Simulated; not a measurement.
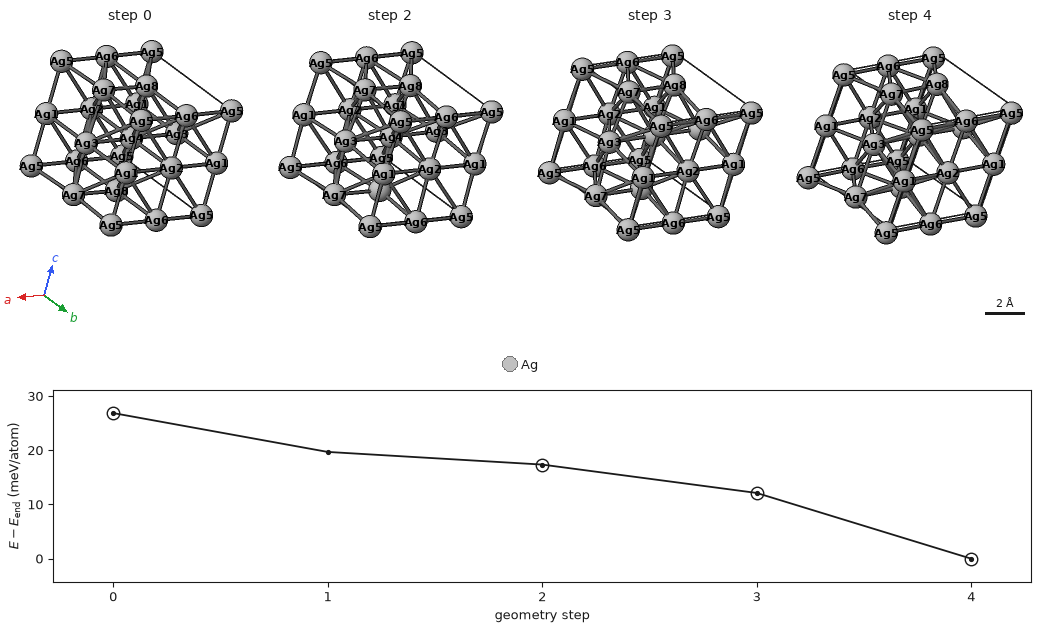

Frames of a relaxation of a crystal of Ag (set up in P1), marked on the history of the run. The picture is a ball-and-stick view of the cell of the calculation, seen from a free direction.

Method: DFT PBEsol, scalar-relativistic, plane waves, PAW. (plane-wave cutoff 420 eV; k-point mesh 8 × 8 × 8; occupations gaussian; smearing width 0.15 eV; no spin polarisation; cell and atoms relaxed; force threshold 0.01 eV/Å; at most 80 steps)

### What happens along the run?

The run was cut off at its time limit before the relaxation converged, so the last structure is only a point on the way. The largest moves relative to the cell, 0.40 Å, are those of Ag4 and Ag8. Ag8 goes along [−1 0 1]. Cell: a 5.586 → 5.541 Å (−0.8 %), b 5.586 → 5.524 Å (−1.1 %), c 5.586 → 5.599 Å (+0.2 %), α 109.5° → 106.1°, β 109.5° → 117.0°, γ 109.5° → 105.8°. Volume −3.3 %. Among the contacts that change: Ag2–Ag8 3.225 → 2.822 Å, Ag5–Ag8 3.225 → 2.825 Å, Ag1–Ag4 3.225 → 2.846 Å, Ag4–Ag6 3.225 → 2.855 Å. Within 0.06 Å the space group is Cm at the start and Cm at the end; at a tighter tolerance it can be lower. After 4 geometry steps the energy has fallen by 26.9 meV per atom. Largest force component: 0.6 eV/Å at the start, 0.37 eV/Å at the end. Pressure: 0.38 GPa at the start and 4.14 GPa at the end. From step 0 to 2: Ag8 moves most (0.22 Å), volume +0.8 %, energy −9.5 meV per atom. From step 2 to 3: Ag4 moves most (0.18 Å), volume −2.5 %, energy −5.2 meV per atom. From step 3 to 4: Ag4 moves most (0.19 Å), volume −1.6 %, energy −12.1 meV per atom.

| step | E − E(0), meV/atom | largest force component, eV/Å | pressure, GPa | volume, Å³/atom |
| --- | --- | --- | --- | --- |
| 0 | 0.00 | 0.6035 | 0.38 | 16.773 |
| 1 | -7.17 | 0.2038 | 0.53 | 16.709 |
| 2 | -9.51 | 0.0779 | -0.64 | 16.899 |
| 3 | -14.75 | 0.2172 | 2.43 | 16.482 |
| 4 | -26.88 | 0.3665 | 4.14 | 16.221 |

Time and hardware: the PBEsol cell relaxation behind this (8 atoms in its input) was stopped at its time limit after 17 min of wall time on 2 threads of Arm Neoverse V2, with a peak memory of 2.2 GiB. Command: `dft run input.yaml --threads 2 --pin off --max-ram 5120MiB --backend cpu --events-out ev --progress --plain --runs-dir out`. The host was shared, and the program was a development build.
